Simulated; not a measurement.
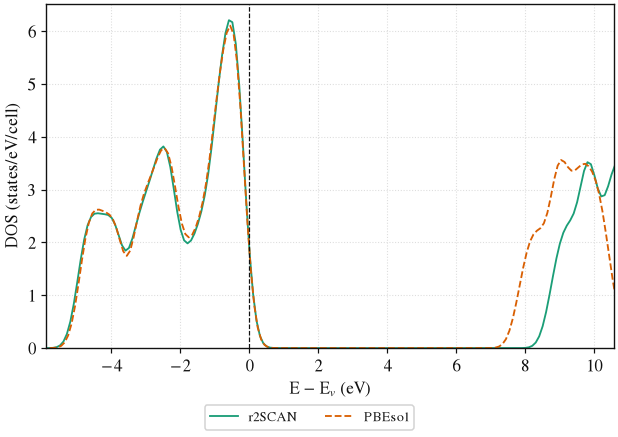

Total densities of states of CO2, space group I-42d, 6 atoms in the primitive cell (a = 3.949 Å, c = 6.028 Å (tetragonal axes)), by two methods on the same cell. The DOS curves are built from the levels of the k mesh with Gaussians 0.55 eV wide, which also blur the band edges; ripples of that width can come from the mesh. Each is counted from its own valence-band top.

Question: What changes from one method to the other?

Answer: r2SCAN gives a gap of 8.51 eV and PBEsol gives a gap of 7.59 eV.

Settings. r2SCAN: built-in PAW, no spin polarisation, no spin-orbit coupling, 9×9×9 k mesh, 500 eV cutoff, Fermi-Dirac smearing of 0.05 eV. PBEsol: built-in PAW, no spin polarisation, no spin-orbit coupling, 9×9×9 k mesh, 420 eV cutoff, Fermi-Dirac smearing of 0.05 eV.

Gaps are the smallest over all k points computed. The cell is at −7 GPa in PBEsol and −8 GPa in r2SCAN. The PAW data sets were made with another functional. LDA, GGA and most meta-GGA functionals understate gaps. The cell comes from a database of computed structures, and whether it is the stable form of this composition wasn't checked.

Wall-clock times with 6 atoms in the input: PBEsol band structure, 11 s on 2 threads of Intel Xeon Platinum 8259CL (Skylake/Cascade Lake); r2SCAN band structure, 23 s on 2 threads of Intel Xeon at 2.7 GHz. This isn't a like-for-like benchmark. The hosts were shared with other jobs. The program was a development build.
